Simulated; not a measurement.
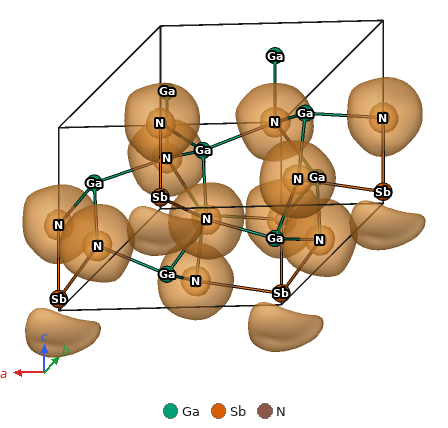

Ga5SbN6. Isosurface of the electron localisation function at 0.6 (orange), seen at an oblique angle. Core shells and regions of very low density are left out. Sticks mark near contacts.

Space group P31m; a cell that goes back to a database of computed crystals (as listed there, or changed since), not necessarily the ambient phase.

All numbers below come from DFT PBE, scalar-relativistic, plane waves, PAW.

Describe the localisation domains.

Answer. The ELF exceeds this value in one lobe on Sb, pointing away from the bonds (lone pairs) and six regions wrapped around N (the valence shell of each), counted in one cell of 12 atoms. Regions shared between cells count once. Profiles from the grid: Ga–N (1.94 Å): the ELF peaks at about 0.85 in the valence shell of N, 0.7 Å from its nucleus, and is about 0.45 at the midpoint. Sb–N (2.21 Å): the ELF peaks at about 0.85 in the valence shell of N, 0.7 Å from its nucleus, and is about 0.45 at the midpoint.

Does the calculation make it a metal, or give it a gap?

Answer. It is gapped, with a Kohn–Sham gap of 1.6 eV at the computed k-points, an upper bound to the gap of this method.

Run time: the PBE cell relaxation behind this (12 atoms in its input) took 2.3 min of wall time on 2 threads of Intel Xeon 6975P-C (Granite Rapids), with a peak memory of 0.69 GiB. The command was `dft run input.yaml --threads 2 --pin off --max-ram 5120MiB --backend cpu --events-out ev --progress --plain --runs-dir out`. The host was shared, so the time is rough. The program was a development build.
